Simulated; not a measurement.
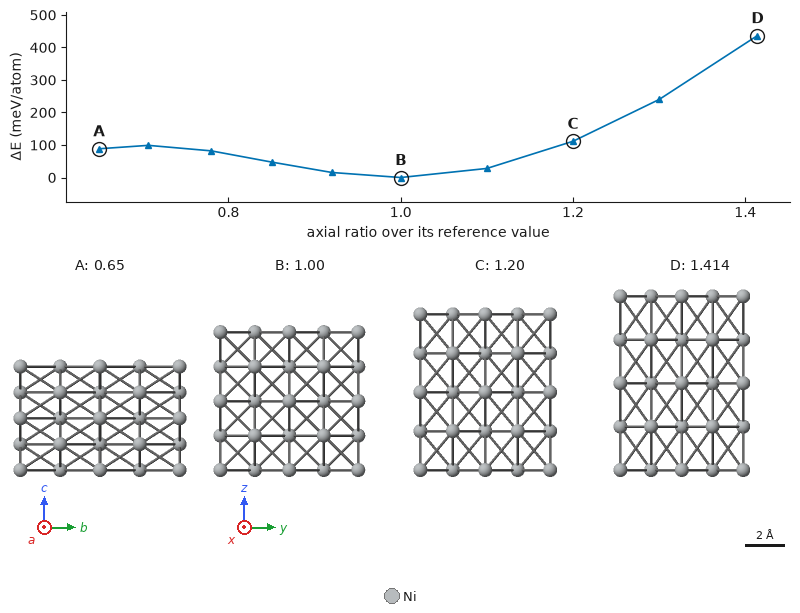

A scan of a crystal of Ni (Fm-3m): the ratio of the cell's length along z to its lengths across, counted as 1 for the reference, is changed at fixed volume (a tetragonal or Bain path), with the atoms kept at their fractional coordinates. x, y and z are the Cartesian axes of the input. The lettered frames are marked on the plot. A ball-and-stick model of the conventional cell (4 times the calculation's cell), repeated 2 × 2 × 2 with one cell outlined, seen along the a axis. Lengths and directions refer to the drawn axes.

Level of theory: DFT PBE, scalar-relativistic, plane waves, PAW. Set-up: plane-wave cutoff 420 eV; k-point mesh 26 × 26 × 26; occupations gaussian; smearing width 0.15 eV; collinear spin. Energies (free energies at the smearing named) are counted from the cell as listed in its source, which wasn't relaxed.

Q: Read off the main features of the energy profile.

A: The lowest computed point lies at the relative ratio 1.00 (0 meV/atom). A local maximum lies at 0.707 (99 meV/atom). The end points stand at 88 meV/atom (0.65) and 436 meV/atom (1.414). The unrelaxed reference is under a pressure of −2.7 GPa. The distortion takes the space group from Fm-3m to I4/mmm, except for Im-3m at 0.707. At the relative ratio 1.414 the cell of the drawing goes a 3.536 → 3.150 Å, b 3.536 → 3.150 Å, c 3.536 → 4.455 Å.

Time and hardware: 9 of the runs behind this (PBE single point) took 41 to 54 s of wall time each (median 47 s), on one thread of Arm Neoverse V2. Launch command: `dft run input.yaml --threads 1 --pin off --max-ram 2560MiB --backend cpu --events-out ev --progress --plain --runs-dir out`. The hosts were shared, and the program was a development build.
